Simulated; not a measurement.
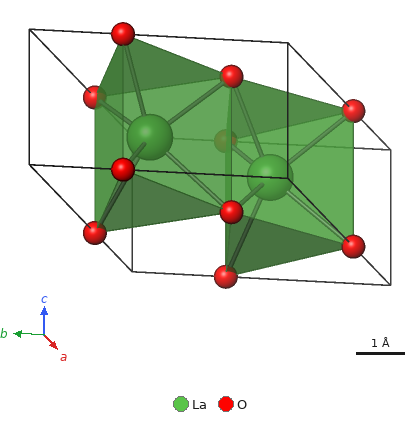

The structure (polyhedral view of the cell of the calculation, seen at an oblique angle; polyhedra are completed across the faces of the cell). An atom can appear more than once, as a periodic image.

**Run report: La2O3, single-point calculation**

System: La2O3 (P-62m, 5 atoms in the cell).
Method: DFT, PBE, plane waves, PAW, no spin polarisation.

The structure derives from an entry of the Crystallography Open Database. Some settings of this run were made unusual or wrong on purpose.

Input file:
```yaml
crystal:
  lattice:
    - [5.454707423571, -4.006704505156e-11, -6.318439935347e-17]
    - [-2.727353711751, 4.723915199044, 0.0]
    - [-9.839402470455e-17, -5.680781664886e-17, 3.176825876408]
  atoms:
    - { symbol: La, position: [0.3333333333333, 0.6666666666667, 0.5000324515803] }
    - { symbol: La, position: [0.6666666666667, 0.3333333333333, 0.4999675484197] }
    - { symbol: O, position: [0.3624482371983, 0.3624482371983, 2.647859750718e-18] }
    - { symbol: O, position: [0.6375517628017, 1.454272412127e-18, -5.368995042596e-18] }
    - { symbol: O, position: [-5.551115123126e-17, 0.6375517628017, -1.360567645939e-18] }
basis:
  ecutwfc: 420
  ecutrho_ratio: 4
kpoints:
  mp_grid: { grid: [8, 7, 5] }
hamiltonian:
  xc: pbe
scf:
  occupations: { method: gaussian, width: 0.05 }
  max_iter: 80
output:
  forces: true
  stress: true
```

Launched with:
```bash
dft run input.yaml --threads 8 --pin off --max-ram 12288MiB --backend cpu --events-out ev --progress --plain --runs-dir out
```

What the program printed:
```
Warning: crystal.symmetry: narrowed to the stabiliser of the k-point mesh — unitary ops 6 → 1; excluded 5 operations that carry a point of the 8×7×5 mesh (shift [0, 0, 0]) off the mesh (the run samples exactly the mesh kpoints.mp_grid names, as under crystal.symmetry.detect: false, and its converged state has the mesh's symmetry, not the crystal's; ε∞, the Born charges and the force constants of a linear response (`dielectric:` by the response, `phonons.method: dfpt`) are averaged over those of the crystal's operations that the state keeps within a tolerance, where `mesh_tensors`, `unaveraged_element` or `gamma_mean_max_change_ev_ang2` stands beside them; a row that `dielectric.field_direction` solves alone is averaged likewise, with nothing beside; a Γ-centred mesh of equal divisions is mapped onto itself by every operation and keeps the whole group, as does a half-shifted one under kpoints.further_shifts: images)
Engine: dft, aarch64-unknown-linux-gnu
Pseudopotentials: kind: paw
Pseudopotential: La, paw, valence charge 11, recommended cutoff 420 eV (normal), La.paw
Pseudopotential: O, paw, valence charge 6, recommended cutoff 420 eV (normal), O.paw
Functional definition: PBE
  parameter kappa = 0.804
  parameter beta = 0.06672455060314922
  exchange = pbe_x(kappa = kappa, mu = beta*pi^2/3)
  correlation = pbe_c(beta = beta)
Crystal: 5 atoms, lattice volume = 81.859 Å³
Basis set: ecut = 420 eV, 1589 PW (Γ), exchange–correlation on 80×80×48 points (8 copies of the dense FFT grid, shifted against one another)
Bands: 25, of which v1, the nominal top of the filled ones, is band 20 counted from 1 (19 counted from 0)
Symmetry: 1 space group operations
k-points: 141 of 280 (time reversal used)
Non-local potential: La, projectors of the file, l = 0: 3, l = 1: 2, l = 2: 2, l = 3: 3
Non-local potential: O, projectors of the file, l = 0: 2, l = 1: 2, l = 2: 1
PAW form: soft (Blöchl's): semilocal exchange-correlation on the pseudo side does not see the compensation charge
PAW one-centre angular grid: La, 590 points (default); XC on 64 Gauss nodes
PAW one-centre angular grid: O, 110 points (default); XC on 64 Gauss nodes
Initial density: superposition of atomic densities (neutral atoms: chi_scale 0, normalization atom), corrected by the library's trained network
Initial wavefunctions: pseudopotential atomic-orbital guess
Functional: x = pbe(κ = 0.804, μ = 0.2195149727645171), c = pbe(β = 0.06672455060314922)
SCF iter   1: F=—  HF=-14208.511505 eV  |F-HF|=—  |Δ(HF+E_count)|=         —  Δρ=5.70e-3  dr2=2.05e-2  ethr=1.77e-3  ⟨swp⟩=6.1  Hψ=17227  notcnv=0
preconditioner: auto → Resta (q_TF=auto, 2.421 Å⁻¹)  ε∞=4.9  [insulator: Δε(μ)=1.832 eV  Ē_g=12.475 eV  σ=0.050 eV  W_gap=1.00  n_scr=26 (ndim 8)  ℏωp=24.6 eV  f_vac=0.103  D(μ)=0.00/eV (n_scr^D=0)  ε∞_Penn≈4.9]
SCF iter   2: F=—  HF=-14208.512176 eV  |F-HF|=—  |Δ(HF+E_count)|=   6.71e-4  Δρ=3.04e-3  dr2=4.77e-3  ethr=5.12e-5  ⟨swp⟩=2.9  Hψ=8091  notcnv=0  defer=141
SCF iter   3: F=—  HF=-14208.512622 eV  |F-HF|=—  |Δ(HF+E_count)|=   4.47e-4  Δρ=1.45e-3  dr2=1.45e-3  ethr=1.19e-5  ⟨swp⟩=2.0  Hψ=5042  notcnv=0
automatic band count: iteration 3 solves 24 bands in place of 25: the levels show a gap, and the empty bands left out lie too high to hold charge; the band table lists the bands solved (type scf.n_extra_bands for more)
SCF iter   4: F=—  HF=-14208.513156 eV  |F-HF|=—  |Δ(HF+E_count)|=   5.33e-4  Δρ=6.64e-4  dr2=3.47e-4  ethr=3.61e-6  ⟨swp⟩=2.5  Hψ=5033  notcnv=0
SCF iter   5: F=—  HF=-14208.513308 eV  |F-HF|=—  |Δ(HF+E_count)|=   1.52e-4  Δρ=1.41e-4  dr2=2.33e-5  ethr=8.67e-7  ⟨swp⟩=2.8  Hψ=6430  notcnv=0
SCF iter   6: F=—  HF=-14208.513286 eV  |F-HF|=—  |Δ(HF+E_count)|=   2.13e-5  Δρ=1.97e-5  dr2=5.59e-7  ethr=5.82e-8  ⟨swp⟩=2.7  Hψ=6048  notcnv=0
SCF iter   7: F=—  HF=-14208.513288 eV  |F-HF|=—  |Δ(HF+E_count)|=   1.21e-6  Δρ=1.35e-5  dr2=1.37e-7  ethr=2.50e-10  ⟨swp⟩=5.6  Hψ=15215  notcnv=0
SCF iter   8: F=-14208.513288 eV  HF=-14208.513288 eV  |F-HF|=5.77e-9  |Δ(HF+E_count)|=   3.46e-8  Δρ=5.78e-6  dr2=2.45e-8  ethr=2.50e-10  ⟨swp⟩=5.0  Hψ=13337  notcnv=0
SCF 1 converged in 8 iterations: F = -14208.513288 eV  dr2 = 2.45e-8
  greatest PAW one-centre occupation: 0.972 electrons in one spin orbital (limit 2), on the La atom at site 0 (counted from 0), in its partial waves of l = 0
SCF converged after 8 iterations
Free energy (F): -14208.513288 eV
Harris-Foulkes:  -14208.513288 eV  (|F-HF|=5.77e-9)
Internal energy: -14208.513288 eV  (E = F + TS)
E sigma→0 (E₀):  -14208.513288 eV
Fermi energy:    10.951406 eV
--- Per-component energies (eV) ---
  E_band       = -25.164871
  E_kinetic    = 929.550742
  E_local      = -1896.340574  (includes V_loc(G=0)·N_el)
  E_nonlocal   = 338.824002
  E_hartree    = 713.992052
  E_xc         = -508.066671
  E_vxc        = -588.199635  (∫ρ·V_xc dr)
  E_paw        = -11309.706292  (= ΣΔE_a)
  E_vpaw       = -236.991236  (= ΣTr[D̂ρ^β])
  E_aug_tail   = 0.007287  (compensation charges beyond the density's cutoff)
  E_ewald      = -2476.773833
  E_smearing   = -0.000000  (= −TS)
  E_closure    = -0.000000  (closes the sum)
  Σ components = -14208.513288   (vs F -14208.513288, Δ=0.00e0)
--- Forces (eV/Å), atoms counted from 1 ---
  atom   1  La     0.00003879     0.00010252    -0.00029072
  atom   2  La     0.00006286    -0.00011648     0.00029082
  atom   3  O     -0.00048654    -0.00084176     0.00000001
  atom   4  O      0.00099094     0.00000570    -0.00000006
  atom   5  O     -0.00049712     0.00085543    -0.00000001
  max |Σ_I F_I| component: 1.09e-4 eV/Å
--- Stress (GPa, compression-positive) ---
       22.318619       0.000022      -0.000000
        0.000022      22.318393      -0.000000
       -0.000000      -0.000000      22.436183
  P = ⅓ Tr σ = 22.3577 GPa (223.577 kbar)
```

What the run reported:

| quantity | value |
| --- | --- |
| outcome | converged |
| space group (tolerance 0.01 Å) | P-62m (189) |
| electrons treated | 40 |
| free energy | −14208.5133 eV |
| Fermi energy | 10.951 eV |
| pressure | 22.36 GPa |
| largest force (length of the vector) | 0.001 eV/Å |
| hardware | 8 threads of Arm Neoverse V1, 24 GiB of memory available, shared host |
| wall time | 6.2 s (CPU time 40 s) |
| peak memory | 0.55 GiB |

Remarks:

This input holds a deliberate fault: a mesh that breaks the symmetry (`kpoints.mp_grid.grid`). It hardly changed the energy here: the run converged to that of the sound run within 1 meV per atom. The program warns: the k-point mesh lowers the symmetry that the run can use.
